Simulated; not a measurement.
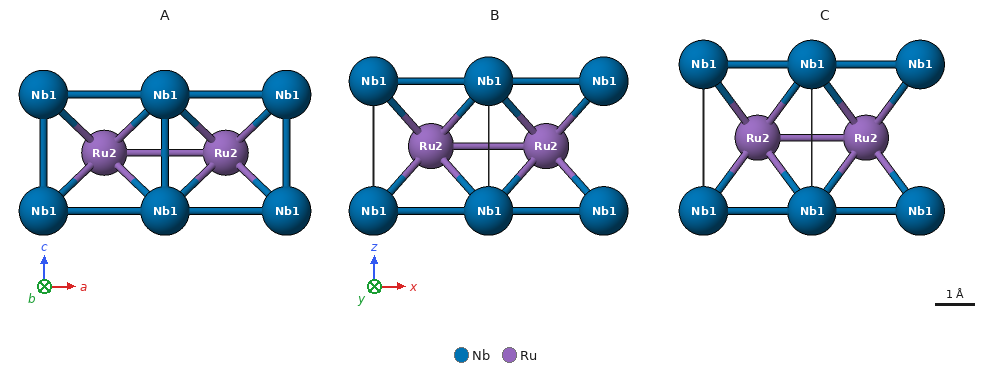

Energy scan for a crystal of NbRu (P4/mmm), in which the ratio of the cell's length along z to its lengths across, counted as 1 for the reference, is changed at fixed volume (a c/a path), with the atoms kept at their fractional coordinates. x, y and z are the Cartesian axes of the input. The picture is a ball-and-stick view of the cell of the calculation, repeated 2 × 2 × 1 with one cell outlined, seen along the b axis.

The calculation used DFT LDA, scalar-relativistic, plane waves, PAW. Set-up: plane-wave cutoff 420 eV; k-point mesh 18 × 18 × 16; occupations gaussian; smearing width 0.15 eV; no spin polarisation. Energies (free energies at the smearing named) are counted from the cell as listed in its source, which wasn't relaxed.

### Rank the frames from lowest to highest energy.

Lowest first: B (the relative ratio 1.00, 0.0 meV/atom), A (the relative ratio 0.85, 19.5 meV/atom), C (the relative ratio 1.20, 94.4 meV/atom). Over the whole scan: the lowest computed point lies at the relative ratio 1.00 (0.0 meV/atom). The end points stand at 19.5 meV/atom (0.85) and 94.4 meV/atom (1.20). The distortion keeps the space group P4/mmm. At the relative ratio 1.20 the cell of the drawing goes a 3.000 → 2.823 Å, b 3.000 → 2.823 Å, c 3.380 → 3.817 Å.

Run times: 7 of the runs behind this (LDA single point; inputs of 2 atoms) took 10 to 15 s of wall time each (median 12 s), on one thread (processor not recorded). The program was a development build.
